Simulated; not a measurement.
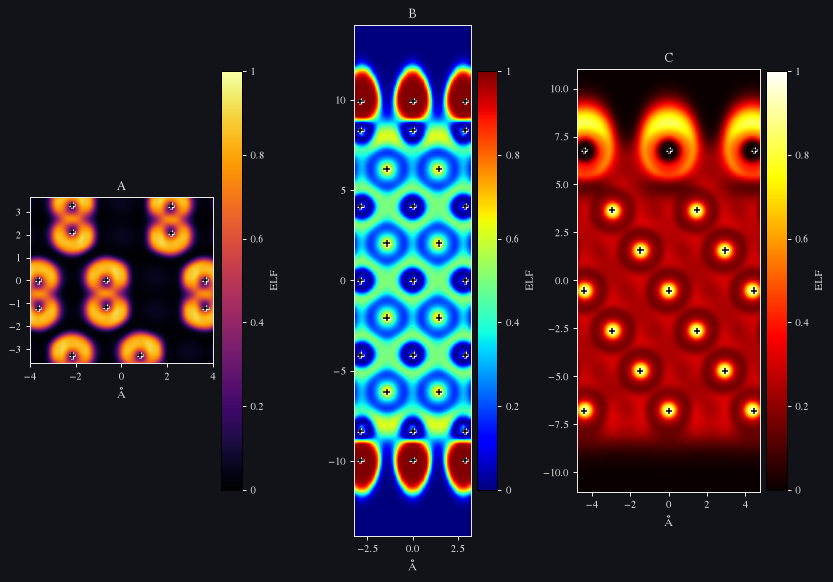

The electron localisation function of 3 systems, each on a plane through atoms (crosses mark nuclei in the plane).

Computed with an electronic-structure code, DFT PBE, scalar-relativistic, plane waves, PAW.

System 1: Al₉Ni₉H₂ (slab), the (010) plane of the calculation cell, a cut from vacuum to vacuum. Computed without spin polarisation.

System 2: Cu₂₀Te (slab), the (100) plane of the calculation cell, a cut from vacuum to vacuum. Computed without spin polarisation.

System 3: O, the (010) plane of the conventional cell. Space group C2/m; computed pressure about 30 GPa in this cell.

```cif
data_structure
_symmetry_space_group_name_H-M 'P 1'
_symmetry_Int_Tables_number 1
_cell_length_a 7.3154
_cell_length_b 5.2407
_cell_length_c 3.6035
_cell_angle_alpha 90.000
_cell_angle_beta 114.609
_cell_angle_gamma 90.000
_cell_volume 125.60
loop_
_atom_site_label
_atom_site_type_symbol
_atom_site_fract_x
_atom_site_fract_y
_atom_site_fract_z
_atom_site_occupancy
O1 O 0.33185 0.50000 0.17851 1
O2 O 0.83185 0.00000 0.17851 1
O3 O 0.16815 0.00000 0.82149 1
O4 O 0.66815 0.50000 0.82149 1
O5 O 0.24191 0.00000 0.18863 1
O6 O 0.74191 0.50000 0.18863 1
O7 O 0.25809 0.50000 0.81137 1
O8 O 0.75809 0.00000 0.81137 1
O9 O 0.03669 0.26991 0.18323 1
O10 O 0.53669 0.76991 0.18323 1
O11 O 0.46331 0.76991 0.81677 1
O12 O 0.96331 0.26991 0.81677 1
O13 O 0.46331 0.23009 0.81677 1
O14 O 0.96331 0.73009 0.81677 1
O15 O 0.03669 0.73009 0.18323 1
O16 O 0.53669 0.23009 0.18323 1
```

Question: Match each panel to its system.

Answer: Panel A is system 3, O: the plane holds O. O–O (1.20 Å): the ELF peaks at about 0.75 between the atoms (inside overlapping PAW spheres, so only a guide); a covalent bond. Panel B is system 1, Al₉Ni₉H₂: the plane holds Al, Ni and H. Al–H (1.62 Å): the ELF is about 1 at the midpoint. Panel C is system 2, Cu₂₀Te: the plane holds Cu and Te.

Wall-clock times: PBE cell relaxation (8 atoms), 2.9 min on 3 threads; PBE relaxation (2 runs, 20 to 21 atoms), 6.8 to 11 min each on 4 threads. They ran on Arm Neoverse V1. Launch command of the longest: `dft run input.yaml --threads 4 --pin off --max-ram 10240MiB --backend cpu --events-out ev --progress --plain --runs-dir out`. Each time covers all that its run computed. The hosts were shared with other jobs. The program was a development build.
